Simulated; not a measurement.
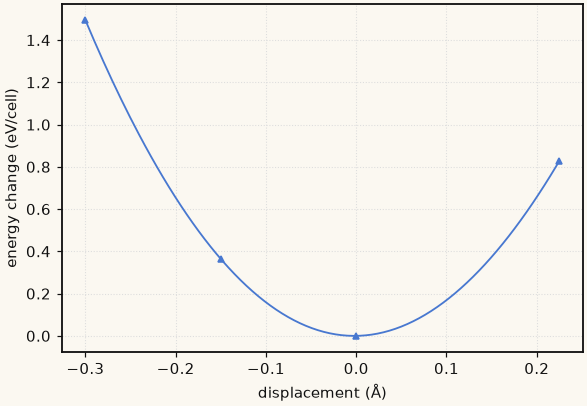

The plot gives the computed energy change against displacement for SiNi, space group Pnma (No. 62).

The given structure:
```
CELL_PARAMETERS angstrom
5.08783 0.00000 0.00000
0.00000 3.35777 0.00000
0.00000 0.00000 5.52783
ATOMIC_POSITIONS crystal
Si 0.32143 0.75000 0.08656
Si 0.17857 0.25000 0.58656
Si 0.82143 0.75000 0.41344
Si 0.67857 0.25000 0.91344
Ni 0.00930 0.25000 0.18739
Ni 0.49070 0.75000 0.68739
Ni 0.50930 0.25000 0.31261
Ni 0.99070 0.75000 0.81261
```

Method: all atoms of one element of a crystal moved along a line, all else fixed, by plane-wave density functional theory with PAW datasets, free energies less that of the undisturbed cell, pressure positive in compression; scalar-relativistic. Level: PBEsol, no spin polarisation.

```tsv
setting	value
wave cutoff	420 eV
k mesh	8×12×8
occupations	Gaussian
smearing width	0.15 eV
k shift	(0, 0, 0) (mesh steps)
start	relaxed
moved element	Ni
direction	(0, 0, 1) (Cartesian unit vector)
```

From this curve and the settings, what does the calculation give for the force along the direction (sum over moved atoms) and pressure at the same points?

The force along the direction (sum over moved atoms) falls from 10.3 eV/Å at displacement −0.300 Å to −7.5 eV/Å at 0.225 Å, and changes sign near 0.00 Å. The pressure goes from 7.628 GPa at displacement −0.300 Å to 4.285 GPa at 0.225 Å, not monotonically, with a low of 0.018 GPa at 0.000 Å.

```csv
displacement (Å),force along the direction (sum over moved atoms) (eV/Å),pressure (GPa)
-0.300,10.3,7.628
-0.150,4.9,1.910
0.000,0.0,0.018
0.225,-7.5,4.285
```

Limits of the calculation: no spin polarisation, a magnetic state may lie lower.

Run times: 4 of the runs behind this (PBEsol single point; inputs of 8 atoms) took 44 to 70 s of wall time each, on 2 threads of Intel Xeon Platinum 8259CL (Skylake/Cascade Lake). Launch command: `dft run input.yaml --threads 2 --pin off --max-ram 5120MiB --backend cpu --events-out ev --progress --plain --runs-dir out`. The hosts were shared, and the program was a development build.
